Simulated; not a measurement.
Consider CdF$_{2}$.

```
CELL_PARAMETERS angstrom
5.38800 0.00000 0.00000
0.00000 5.38800 0.00000
0.00000 0.00000 5.38800
ATOMIC_POSITIONS crystal
Cd 0.00000 0.00000 0.00000
Cd 0.50000 0.50000 0.00000
Cd 0.50000 0.00000 0.50000
Cd 0.00000 0.50000 0.50000
F 0.25000 0.25000 0.25000
F 0.75000 0.75000 0.25000
F 0.75000 0.25000 0.75000
F 0.25000 0.75000 0.75000
F 0.75000 0.25000 0.25000
F 0.25000 0.75000 0.25000
F 0.25000 0.25000 0.75000
F 0.75000 0.75000 0.75000
```

Space group Fm-3m; computed pressure about 5 GPa in this cell.

Method: DFT, PBE, plane-wave PAW, default files, scalar-relativistic.

**What will maps of the valence pseudo-density and electron localisation function show?**

Cd–F (2.33 Å): ρ is about 0.32 e/Å³ halfway; the ELF is about 0.05 at the midpoint; no shared electron pair shows on this line.

**Does the calculation give a band gap?**

It is gapped, with a Kohn–Sham gap of 3.1 eV at the computed k-points (the band edges may lie off the mesh, which would make the gap smaller).

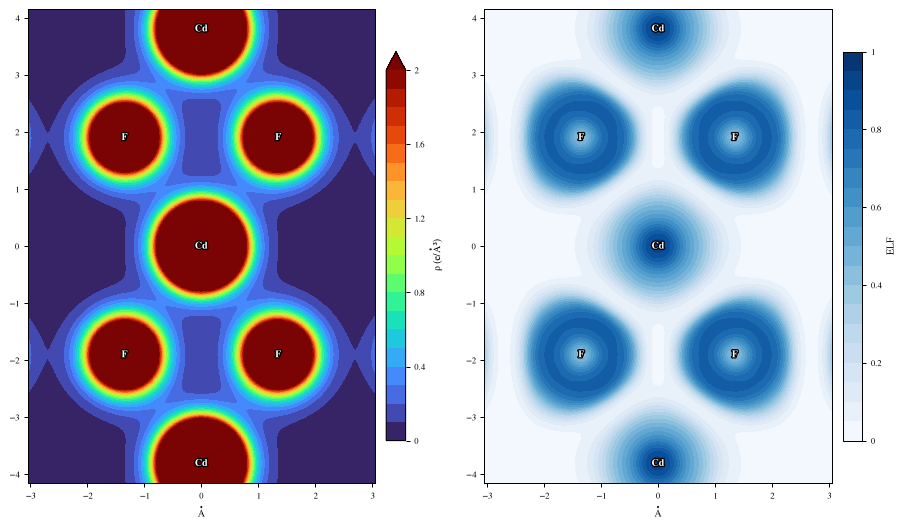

Computed valence pseudo-density and electron localisation function on the (101) plane of the conventional cell, in this order. 

Core electrons are frozen (PAW), and the valence fields are smoothed inside the atomic spheres.

Cost: the run behind this (3 atoms in its input) needed 3 s of wall time on one thread of Arm Neoverse V2, with a peak memory of 0.34 GiB. Launch command: `dft run input.yaml --threads 1 --pin off --max-ram 3072MiB --backend cpu --events-out ev --progress --plain --runs-dir out`. The host was shared with other jobs. The program was a development build.
